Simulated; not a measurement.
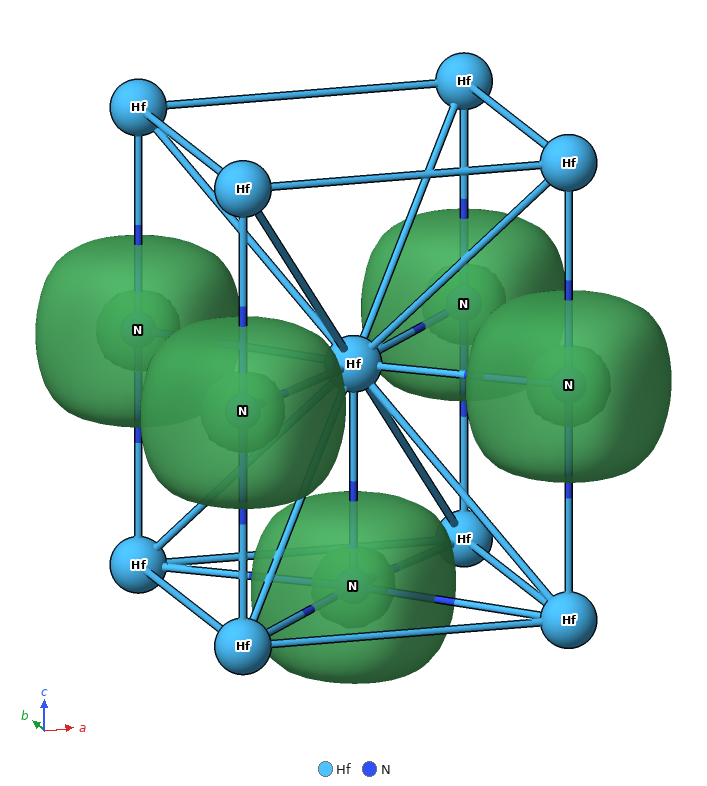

*HfN. Isosurface of the ELF at 0.6 (green), seen slightly off an axis. Core shells and regions of very low density are left out. Sticks mark near contacts.*

Space group I4mm; changed on purpose from its base cell (mode 5 frozen in at -0.058 Å, normal strain along y -0.0233); not relaxed (largest force 0.9 eV/Å); computed pressure about 7 GPa in this cell; computed without spin polarisation; PAW files of the earlier set (soft_1).

Method: DFT PBE, scalar-relativistic, plane waves, PAW.

In a PAW calculation such maps are meaningful between the atoms, not at the nuclei.

Describe the localisation domains.

The ELF exceeds this value in two regions wrapped around N (the valence shell of each), counted in one cell of 4 atoms. Any copies at cell faces, edges or corners count once.

Values along some short contacts:
Hf–N (2.16 Å): the ELF peaks at about 0.80 in the valence shell of N, 0.6 Å from its nucleus, and drops to about 0.15 between the two atoms (no shared electron pair shows on this line). Hf–Hf (3.18 Å): the ELF is about 0.15 at the midpoint; no localised pair shows between them.

Metal or insulator at this level of theory?

It is gapless in this calculation (a metal or semimetal).

Cost: the PBE single point behind this (2 atoms in its input) needed 22 s of wall time on one thread of Intel Xeon Platinum 8488C (Sapphire Rapids), with a peak memory of 0.55 GiB. The command was `dft run input.yaml --threads 1 --pin off --max-ram 2048MiB --backend cpu --events-out ev --progress --plain --runs-dir out`. The host was shared with other jobs. The program was a development build.
